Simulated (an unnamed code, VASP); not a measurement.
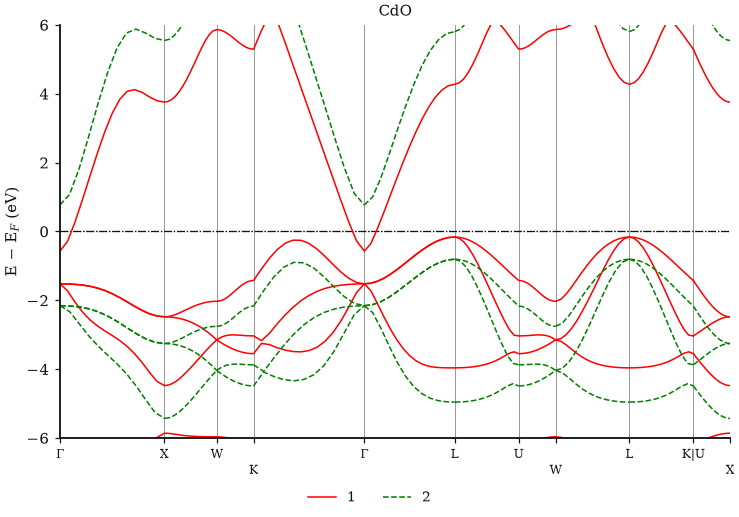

Band structures of rocksalt CdO, space group Fm-3m (No. 225), 2 atoms in the primitive cell (cubic a = 4.699 Å), by two methods on the same cell. Each is counted from its own Fermi level.

Question: Which curve is which? The methods: PBE (unnamed code), PBE0 (VASP).

Answer: 1 is PBE (unnamed code); 2 is PBE0 (VASP). PBE (unnamed code) gives a metal and PBE0 (VASP) gives a gap of 1.58 eV along the path.

Settings. PBE (unnamed code): unnamed-code PAW, no spin polarisation, no spin-orbit coupling, 10×10×10 k mesh, 420 eV cutoff, Fermi-Dirac smearing of 0.05 eV (unnamed code). PBE0 (VASP): VASP PAW PBE potentials, release 64 (Cd, O), no spin polarisation, no spin-orbit coupling, 5×5×5 k mesh, 520 eV cutoff, Fermi-Dirac smearing of 0.05 eV (VASP 6.6.1).

Bands are joined in order of energy. The two runs differ in program as well. The cell is at 6 GPa in PBE (unnamed code) and 2 GPa in PBE0 (VASP). PBE (unnamed code): a semilocal functional can make such a compound a metal by letting its bands overlap. PBE0 (VASP): the k mesh is coarse, so the values aren't converged, least of all with exact exchange. PBE0 (VASP): the PAW data sets were made with another functional.

Time and hardware:

- unnamed code: 2.3 s of wall time on 1 thread of an Intel Xeon at 2.3 GHz, started by `dft run input.yaml --threads 1 --pin off --max-ram 3584MiB --backend cpu --events-out ev --progress --plain --runs-dir out`.

Each run was timed once on a shared host, so it is rough. A time includes anything else that the run computed. The unnamed code was a development build.
